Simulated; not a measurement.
The structure in question:

```yaml
crystal:
  lattice:
    - [2.02737, -3.51151, 0.00000]
    - [2.02737, -1.17050, -6.63434]
    - [13.22661, 9.97739, 1.04249]
  atoms:
    - { symbol: In, position: [0.89887, 0.50558, 0.22341] }
    - { symbol: In, position: [0.48788, 0.53876, 0.43460] }
    - { symbol: In, position: [0.07688, 0.57195, 0.64579] }
    - { symbol: Ga, position: [0.87134, 0.08862, 0.75138] }
    - { symbol: Ga, position: [0.69333, 0.02225, 0.32900] }
    - { symbol: Ga, position: [0.28233, 0.05544, 0.54019] }
    - { symbol: P, position: [0.06099, 0.73452, 0.77659] }
    - { symbol: P, position: [0.88299, 0.66814, 0.35421] }
    - { symbol: P, position: [0.47199, 0.70133, 0.56540] }
    - { symbol: P, position: [0.10498, 0.12075, 0.25080] }
    - { symbol: P, position: [0.69399, 0.15393, 0.46200] }
    - { symbol: P, position: [0.28299, 0.18712, 0.67319] }
```

Question: What would you see if this were drawn?

Answer: The structure is one of InGaP$_{2}$. The cell has 12 atoms, namely 3 In, 3 Ga, 6 P. In takes three kinds of site: one a cell with two P in a bent arrangement at 2.52 to 2.58 Å; one a cell with four P in a tetrahedral arrangement at 2.52 to 2.58 Å; one a cell with four P in a tetrahedral arrangement at 2.52 to 2.58 Å. Ga takes three kinds of site: one a cell with three P in a trigonal pyramidal arrangement at 2.38 to 2.45 Å; one a cell with four P in a tetrahedral arrangement at 2.38 to 2.45 Å; one a cell with four P in a tetrahedral arrangement at 2.38 to 2.45 Å. Counting atoms within bonding range gives coordination numbers of P 2 to 4 (mean 3.5). The contacts within bonding distance build InGaP2 layers parallel to (001).

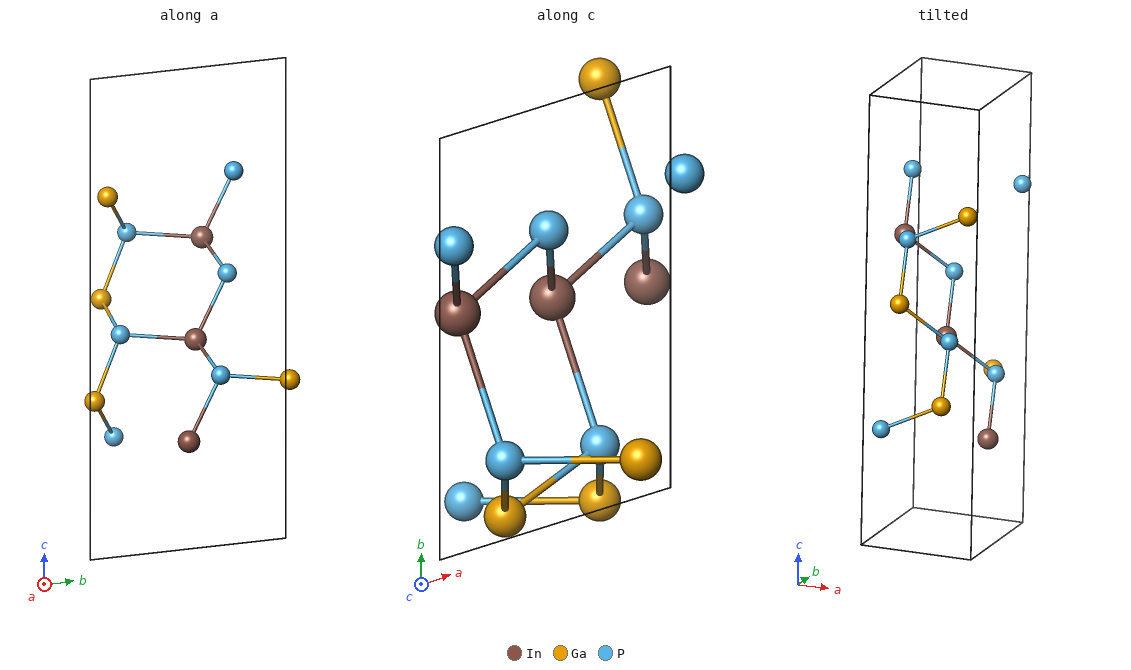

We look at a ball-and-stick model of the crystal along the a axis, along the c axis and slightly off an axis. Lines trace the edges of the cell (the run's own, in a reduced setting). Colours: indium brown, gallium orange, phosphorus blue.

The structure was taken from a structure listed in the Materials Project. The crystal was then opened or pressed together across a cut. The program was used for an electronic-structure calculation on it.

At this level of theory the run's own cell isn't at rest (forces up to 2.2 eV/Å), so its distances can differ from those at equilibrium, the more so the softer the solid.

Run time: the PBEsol single point behind this (12 atoms in its input) took 4.7 min (wall time) on 2 threads of Arm Neoverse V1, with a peak memory of 1.9 GiB. The command was `dft run input.yaml --threads 2 --pin off --max-ram 5120MiB --backend cpu --events-out ev --progress --plain --runs-dir out`. The host was shared, so the time is rough. The program was a development build.
